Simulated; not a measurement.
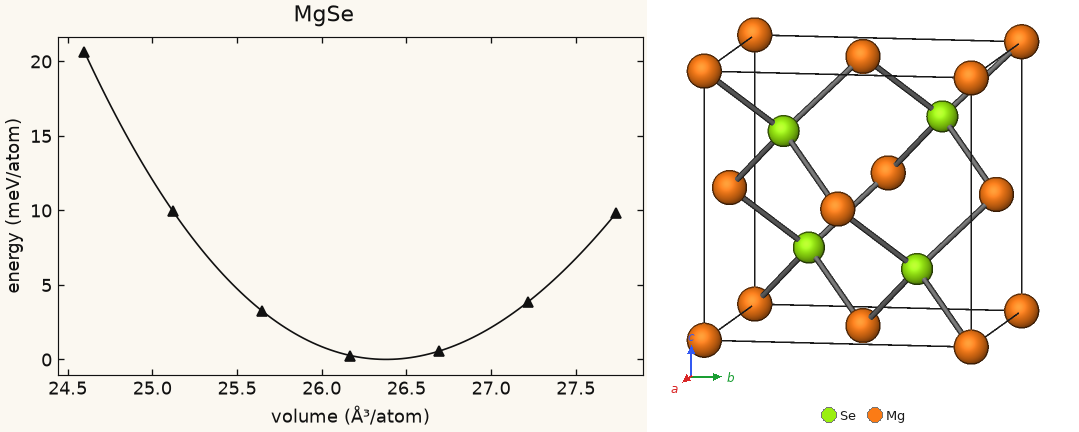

The picture above shows the energy against volume for MgSe, space group F-43m (No. 216). The conventional cell is drawn beside the plot.

Structure:
```
CELL_PARAMETERS angstrom
0.00000 2.96893 2.96893
2.96893 0.00000 2.96893
2.96893 2.96893 0.00000
ATOMIC_POSITIONS crystal
Se 0.75000 0.75000 0.75000
Mg 0.00000 0.00000 0.00000
```

How it was computed, with an electronic-structure code: plane-wave DFT, no spin polarisation; energies at scaled volumes of the given cell, shape and fractions fixed, counted from the fit's minimum, third-order Birch-Murnaghan fit. Level: HSE06.

```csv
setting,value
k mesh,6×6×6
occupations,Fermi–Dirac
smearing width,0.05 eV
potentials,built-in PAW
wave cutoff,420 eV
density cutoff,1680 eV
```

This calculation gives: equilibrium volume 26.38 Å³/atom and bulk modulus 48.9 GPa.

Now Mg is replaced by Be on all its sites, which gives BeSe in the same structure. What happens?

The equilibrium volume falls from 26.38 to 17.05 Å³/atom (−35 %) and the bulk modulus rises from 48.9 to 80.9 GPa (+65 %).

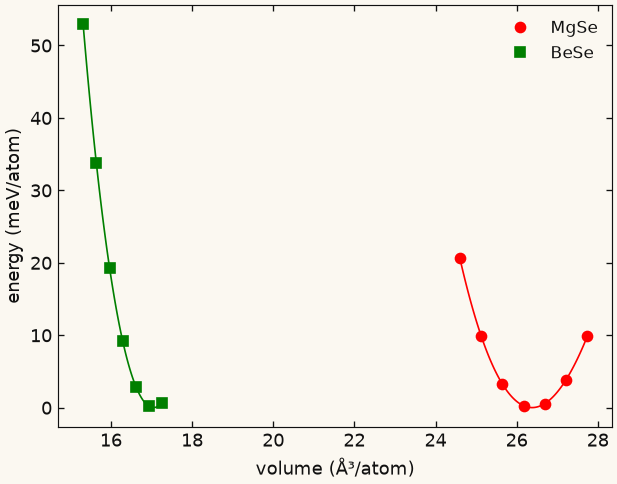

The two results together.

V0 and the bulk modulus come from third-order Birch–Murnaghan fits.

Cost: of two timed runs behind this (HSE06 equation of state; inputs of 2 atoms), the shorter took 86 s of wall time and the longer 1.7 min, on 2 threads of AMD EPYC 7R13 (Zen 3). The hosts were shared, and the program was a development build.
